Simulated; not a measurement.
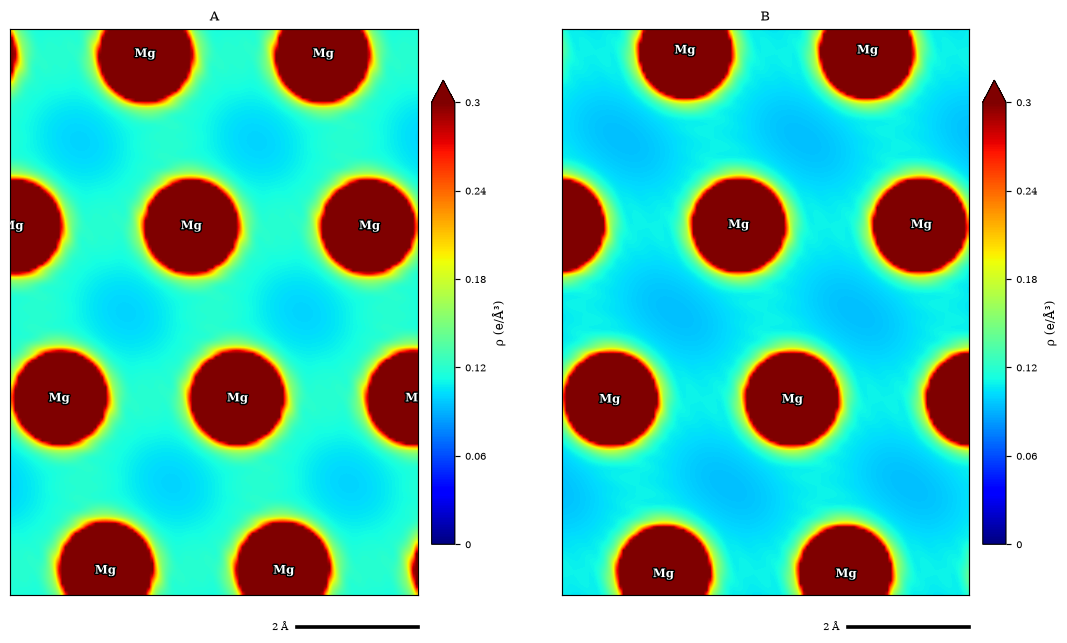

Mg. The valence charge density (pseudo) of two cells that differ in size and shape, on the (100) plane of each (indices in the axes of the calculation cell), at one length scale and on one colour scale: B has 21.0 Å³ an atom and A 19.3.

Theory: DFT PBE, scalar-relativistic, plane waves, PAW.

In a PAW calculation such maps are meaningful between the atoms, not at the nuclei.

The larger cell:

```
CELL_PARAMETERS angstrom
-1.79275 1.79275 1.63665
1.79275 -1.79275 1.63665
1.79275 1.79275 -1.63665
ATOMIC_POSITIONS crystal
Mg 0.00000 0.00000 0.00000
```

The smaller cell: a = 2.946 Å, b = 2.946 Å, c = 2.946 Å, α = 105.03°, β = 105.03°, γ = 118.77°.

**What does the compression do to the bonding and the properties?**

From the larger cell to the smaller, Mg–Mg goes from 3.02 to 2.95 Å, and the density at its midpoint from 0.11 to 0.12 e/Å³; the pressure goes from 3.7 to 9 GPa.

Two timed runs behind this (PBE single point) needed 13 s of wall time each, on one thread of Arm Neoverse N1. The hosts were shared with other jobs. The program was a development build.
